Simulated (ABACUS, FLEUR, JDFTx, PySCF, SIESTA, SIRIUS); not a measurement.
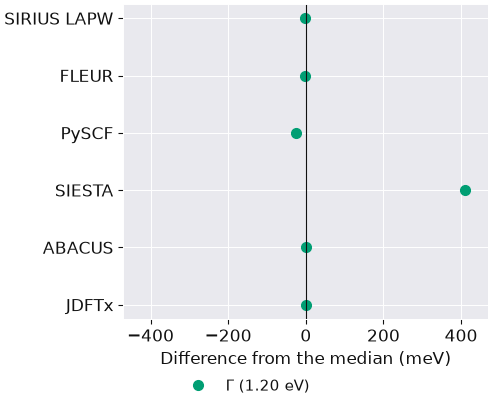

Lowest conduction level at Γ, counted from the valence-band top at Γ, for zincblende AgI, space group F-43m (No. 216), 2 atoms in the primitive cell; cubic a = 6.473 Å. Six programs ran PBEsol (no spin polarisation, no spin-orbit coupling) on the same cell and 7×7×7 k mesh. The plot shows each result less the median of the plane-wave and all-electron runs, which the legend gives.

### What spread should one expect between these programs?

The plane-wave and all-electron programs (FLEUR, ABACUS, SIRIUS LAPW and JDFTx) agree within 4 meV at this point; some share their pseudopotentials, which pulls the median their way. SIESTA departs by +409 meV (at Γ) and PySCF departs by −26 meV (at Γ).

| program | kind | valence electrons | Γ (eV) |
| --- | --- | --- | --- |
| JDFTx | plane waves | 26 | 1.198 |
| ABACUS | plane waves | 26 | 1.198 |
| SIESTA | local basis | 26 | 1.606 |
| PySCF | local basis | 18 | 1.171 |
| FLEUR | all-electron | – | 1.196 |
| SIRIUS LAPW | all-electron | – | 1.194 |

Settings. PseudoDojo-SR-PBEsol-0.4.1-standard with smoothed tails, 1116 eV cutoff, Fermi-Dirac smearing of 0.05 eV (JDFTx 1.7.0 (patched build)). PseudoDojo NC SR 0.4.1 PBEsol standard, 1116 eV cutoff, Fermi-Dirac smearing of 0.05 eV (ABACUS 3.10.1). PseudoDojo 0.4 standard (PBEsol files), Fermi-Dirac smearing of 0.05 eV (SIESTA 5.4.2). DZVP-MOLOPT-SR/GTH-PBE (potentials made for PBE), 7×7×7 k mesh in the self-consistent step, Fermi-Dirac smearing of 0.05 eV (PySCF). all-electron, Fermi-Dirac smearing of 0.05 eV (FLEUR MaX-R8.1 (later development tree)). all-electron FP-LAPW, Fermi-Dirac smearing of 0.05 eV (SIRIUS 7.12.0).

Spin-orbit coupling is left out, which matters for I. LDA, GGA and most meta-GGA functionals understate gaps. SIESTA and PySCF: the basis of atomic orbitals isn't converged, which shifts gaps and empty levels. PySCF: the potentials were made for another functional.

Wall-clock with 2 atoms in the input: PySCF, 8.5 min on 4 threads. Time covers all that its run computed. The hosts were shared with other jobs, which can slow a run.
